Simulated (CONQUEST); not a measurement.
**Converge calculation, with input and output: SiO2**

- system: SiO2 (P1, 12 atoms in the cell)
- method: Kohn-Sham DFT of a periodic cell, LDA, PseudoDojo NC LDA, no spin polarisation (CONQUEST 1.3)

The structure derives from an entry of the Crystallography Open Database. It belongs to a series of runs on one base structure; here: k_mesh = [8, 8, 6].

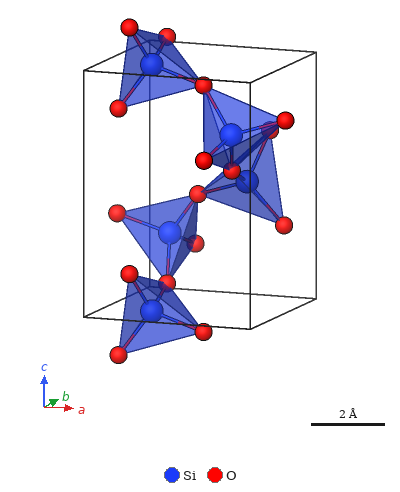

*The structure as given in the input (polyhedral view of the cell of the calculation, seen slightly off an axis; polyhedra are completed across the faces of the cell).*

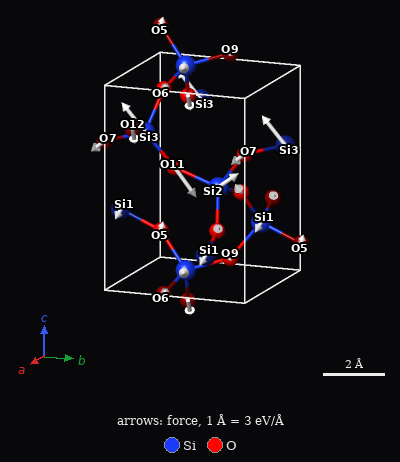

*Forces on the atoms as white arrows (ball-and-stick view of the cell of the calculation, seen slightly off an axis; neighbours outside the cell are drawn fainter; atoms are numbered from 1 in the order of the input).*

The largest act on Si3 (3.83 eV/Å); O11 (3.69 eV/Å); Si4 (2.91 eV/Å); Si2 (2.52 eV/Å), among others. The geometry is not a stationary point of this energy.

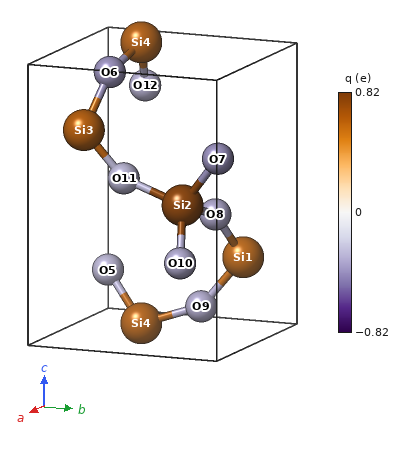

*Mulliken charges, as the colour of each atom (ball-and-stick view of the cell of the calculation, seen slightly off an axis; atoms are numbered from 1 in the order of the input).*

By element: Si +0.63 to +0.78 and O −0.40 to −0.28 e.

The input that produced these results follows, with the program's output.

**Input file**
```
IO.Title SiO2
IO.Coordinates coords.dat
IO.FractionalAtomicCoords T
IO.Iprint 2
IO.Iprint_init 1
General.NumberOfSpecies 2
General.PseudopotentialType hamann
AtomMove.TypeOfRun static
AtomMove.FullStress T
Grid.GridCutoff 150
DM.SolutionMethod diagon
Diag.MPMesh T
Diag.GammaCentred T
Diag.MPMeshX 8
Diag.MPMeshY 8
Diag.MPMeshZ 6
Diag.kT 0.00183747
minE.SCTolerance 1e-6
SC.MaxIters 100
IO.AtomChargeOutput T
%block ChemicalSpeciesLabel
1 28.090 Si
2 16.000 O
%endblock
```

Launched with:
```bash
OMP_NUM_THREADS=1 Conquest
```

**Output**
```
Simulation cell dimensions:     9.4146 a0 x     9.4146 a0 x    13.1582 a0

      Atomic coordinates (a0)
         Atom         X         Y         Z  Species
            1    1.8874    7.5356    3.3259        1
            2    6.6427    6.5333    6.5632        1
            3    7.5448    1.9930    9.8954        1
            4    2.7418    2.8132    0.0229        1
            5    2.2194    0.9318    2.2913        2
            6    5.7696    2.5324   12.3266        2
            7    7.1517    8.5166    8.9960        2
            8    3.7209    6.9240    5.6257        2
            9    2.4613    5.6858    0.9899        2
           10    8.4717    7.1878    4.2368        2
           11    6.9025    3.7051    7.6524        2
           12    1.0685    2.2933   10.8160        2

         Monkhorst-Pack mesh:   8 x   8 x   6 gamma-centred
        This calculation includes non-local pseudopotentials,
         with a maximum core radius of      7.64873008

    Job title: SiO2
    Job to be run: static calculation

    Ground state search:
      Support functions represented with PAO basis
      1:1 PAO to SF mapping
      Non-spin-polarised electrons
      Solving for the K matrix using diagonalisation
      Using Fermi-Dirac smearing

    Integration grid size:     60 x   60 x   80

    Integration grid spacing:  0.157 a0 x 0.157 a0 x 0.164 a0

    Number of species:  2
    --------------------------------------------------------
    |   #  mass (au)  Charge (e)  SF Rad (a0)  NSF  Label  |
    --------------------------------------------------------
    |   1     28.090       4.000        7.895   13  Si     |
    |   2     16.000       6.000        5.099   13  O      |
    --------------------------------------------------------
          SCF tolerance:                 0.00000100
          SCF iterations:               100

    LibXC version:  6. 2. 2
    Using the LDA functional Slater exchange
    Using the LDA functional Perdew & Wang

           radial cut-off to be used is taken to be max PAO cut-off radius for this species:    7.648730

           greatest ang. mom. for making density from PAOs:  2

           radial cut-off to be used is taken to be max PAO cut-off radius for this species:    4.856058

           greatest ang. mom. for making density from PAOs:  2
    Minimum blocs/proc is     4500. Maximum blocs/proc is     4500
    set_atom_dens: In set_atomic_density, electrons :      64.000000000000
 matrix_size & matrix_size_padH =          156         156

    Screened ion int: energy:    -111.784809510621 Ha

    new_SC_potl: Starting.  Tolerance:  0.10000E-05

    PulayMixSC: Starting Pulay mixing, A_up =  0.500 A_dn =  0.500
    PulayMixSC: Spin non-polarised calculation.
          Harris-Foulkes Energy            :      -149.907214746052944 Ha
          (TS=0 as O(N) or entropic contribution is negligible)
          DFT Total Energy                 :      -148.984665706294948 Ha
          Total number of electrons        :        63.999999999998913
    PulayMixSC: Pulay iteration     1 residual:              0.81328E-02
          Harris-Foulkes Energy            :      -149.564537411284391 Ha
          (TS=0 as O(N) or entropic contribution is negligible)
          DFT Total Energy                 :      -149.480266755738683 Ha
          Total number of electrons        :        64.000011158006558
    PulayMixSC: Pulay iteration     2 residual:              0.33496E-02
          Harris-Foulkes Energy            :      -149.531950134077306 Ha
          (TS=0 as O(N) or entropic contribution is negligible)
          DFT Total Energy                 :      -149.530011559554680 Ha
          Total number of electrons        :        64.000020040037867
    PulayMixSC: Pulay iteration     3 residual:              0.96384E-03
          Harris-Foulkes Energy            :      -149.530333327736116 Ha
          (TS=0 as O(N) or entropic contribution is negligible)
          DFT Total Energy                 :      -149.529765148147675 Ha
          Total number of electrons        :        64.000031740634753
    PulayMixSC: Pulay iteration     4 residual:              0.19325E-03
          Harris-Foulkes Energy            :      -149.530157132321563 Ha
          (TS=0 as O(N) or entropic contribution is negligible)
          DFT Total Energy                 :      -149.530144925210834 Ha
          Total number of electrons        :        64.000032226174000
    PulayMixSC: Pulay iteration     5 residual:              0.31047E-04
          Harris-Foulkes Energy            :      -149.530151224357695 Ha
          (TS=0 as O(N) or entropic contribution is negligible)
          DFT Total Energy                 :      -149.530150025550313 Ha
          Total number of electrons        :        64.000032215672249
    PulayMixSC: Pulay iteration     6 residual:              0.98669E-05
          Harris-Foulkes Energy            :      -149.530150751414396 Ha
          (TS=0 as O(N) or entropic contribution is negligible)
          DFT Total Energy                 :      -149.530150698895227 Ha
          Total number of electrons        :        64.000032307721384
    PulayMixSC: Pulay iteration     7 residual:              0.21190E-05
          Harris-Foulkes Energy            :      -149.530150736796145 Ha
          (TS=0 as O(N) or entropic contribution is negligible)
          DFT Total Energy                 :      -149.530150723647637 Ha
          Total number of electrons        :        64.000032320526884
    PulayMixSC: Pulay iteration     8 residual:              0.10604E-05
          Harris-Foulkes Energy            :      -149.530150732397800 Ha
          (TS=0 as O(N) or entropic contribution is negligible)
          DFT Total Energy                 :      -149.530150732260950 Ha
          Total number of electrons        :        64.000032330416786
    PulayMixSC: Pulay iteration     9 residual:              0.20885E-06
    PulayMixSC: Reached SCF tolerance of  0.20885E-06 after      9 iterations
      | Number of electrons      =        64.000032
      |* band energy as 2Tr[K.H] =       -37.319985864780605 Ha
      |  screened ion-ion energy =      -111.784809510621457 Ha
      |  Ha correction           =        -5.143725441508598 Ha
      |  XC correction           =         4.718367242191604 Ha
      |* Harris-Foulkes energy   =      -149.530150732397800 Ha
      |* DFT total energy        =      -149.530150732260950 Ha
      |  estimated accuracy      =        -0.000000000136851 Ha

    force: Forces on atoms (Ha/a0)
    force:  Atom   X              Y              Z
    force:     1   0.0142286983  -0.0070107965  -0.0178209594
    force:     2  -0.0126508434   0.0377123399   0.0287340273
    force:     3   0.0089346634  -0.0458728822   0.0578859671
    force:     4   0.0541639941   0.0155885113   0.0055706610
    force:     5  -0.0032878143   0.0033069993   0.0179467814
    force:     6  -0.0162204819   0.0020472575   0.0072962064
    force:     7  -0.0023842031  -0.0296010291  -0.0245367186
    force:     8   0.0200810117  -0.0050950174   0.0201178632
    force:     9  -0.0017800718  -0.0008839102  -0.0058687463
    force:    10  -0.0235122221  -0.0054571744   0.0054665143
    force:    11  -0.0096124944   0.0413211016  -0.0578981759
    force:    12  -0.0282928523  -0.0057937603  -0.0370489524

    force: Maximum force :        0.05789818(Ha/a0) on atom        11 in z direction
    force: Force Residual:        0.04350446 Ha/a0
    force: Total stress:          0.84005112     0.19790144    -1.54997545 GPa
                             0.19790144    -2.10941115     4.22555902
                            -1.54997545     4.22555902    -4.53450890
    force: Average pressure:      1.93462298 GPa

    force: Finished force
    get_E_and_F: Change in energy during last step of electronic optimisation:  0.43983E-08

    BIBLIOGRAPHY: Please consider citing the following references in the conquest.bib file

    CONQUEST:         Bowler2002pt, Miyazaki2004, Nakata2020
    Basis:            Bowler2019
    DM:               Bowler:2006xr
    Pseudopotentials: Hamann2013, Bowler2019
    XC references from LibXC:
      P. A. M. Dirac.,  Math. Proc. Cambridge Philos. Soc. 26, 376 (1930)
```

**File coords.dat**
```
    9.4146155529     0.0000000000     0.0000000000
    0.0000000000     9.4146155529     0.0000000000
    0.0000000000     0.0000000000    13.1581630058
12
  0.2004720000   0.8004190000   0.2527610000 1 T T T
  0.7055740000   0.6939490000   0.4987940000 1 T T T
  0.8013960000   0.2116870000   0.7520340000 1 T T T
  0.2912250000   0.2988170000   0.0017400000 1 T T T
  0.2357390000   0.0989780000   0.1741370000 2 T T T
  0.6128330000   0.2689880000   0.9368020000 2 T T T
  0.7596380000   0.9046190000   0.6836820000 2 T T T
  0.3952230000   0.7354510000   0.4275440000 2 T T T
  0.2614360000   0.6039350000   0.0752320000 2 T T T
  0.8998430000   0.7634750000   0.3219930000 2 T T T
  0.7331660000   0.3935460000   0.5815740000 2 T T T
  0.1134980000   0.2435870000   0.8220000000 2 T T T
```

**Summary**

| quantity | value |
| --- | --- |
| outcome | converged |
| space group (tolerance 0.01 Å) | P1 (1) |
| electrons treated | 64 |
| free energy | −4068.9227 eV |
| Fermi energy of the self-consistent step | −5.663 eV |
| gap on the k-point mesh | 5.69 eV |
| pressure | 1.93 GPa |
| largest force (length of the vector) | 3.826 eV/Å |
| hardware | 1 thread of AMD EPYC (Zen 5), 24 GiB of memory available, shared host |
| wall time | 3.1 min |
| peak memory | 1.6 GiB |
